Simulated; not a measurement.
```
CELL_PARAMETERS angstrom
7.64058 0.00000 0.00000
0.00000 4.29641 0.00000
-0.09429 0.00000 5.97609
ATOMIC_POSITIONS crystal
Te 0.00000 0.00000 0.00000
Te 0.50000 0.50000 0.00000
Te 0.30945 0.00000 0.33881
Te 0.80945 0.50000 0.33881
Te 0.19055 0.50000 0.66119
Te 0.69055 0.00000 0.66119
```

Space group C2/m; a structure from a database of computed crystals, not necessarily the ambient phase.

All numbers below come from an electronic-structure code, Kohn-Sham DFT of a periodic cell, PBEsol, spin-orbit coupling, built-in PAW.

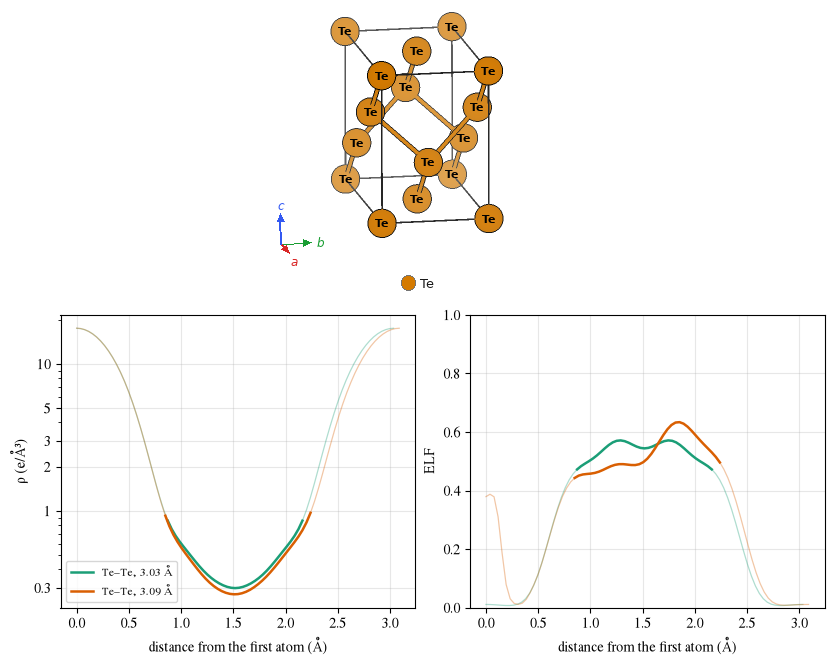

Te. Valence pseudo-density and ELF along straight lines between neighbouring atoms. Thin, pale parts lie inside the atomic spheres. The structure is drawn too.

Core electrons are frozen (PAW), and the valence fields are smoothed inside the atomic spheres.

What can be read from the curves?

Te–Te (3.03 Å): the density is about 0.3 e/Å³ at the midpoint; the ELF peaks at about 0.55 in the valence shell of Te, 1.3 Å from its nucleus, and is about 0.55 at the midpoint.
Te–Te (3.09 Å): ρ is about 0.27 e/Å³ halfway; the ELF peaks at about 0.65 between the atoms.

The PBEsol band structure with spin-orbit coupling behind this (3 atoms in its input) needed 2.3 min of wall time on 2 threads of AMD EPYC 7R43 (Zen 3), with a peak memory of 1.2 GiB. Command: `dft run input.yaml --threads 2 --pin off --max-ram 5632MiB --backend cpu --events-out ev --progress --plain --runs-dir out`. The host was shared, and the program was a development build.
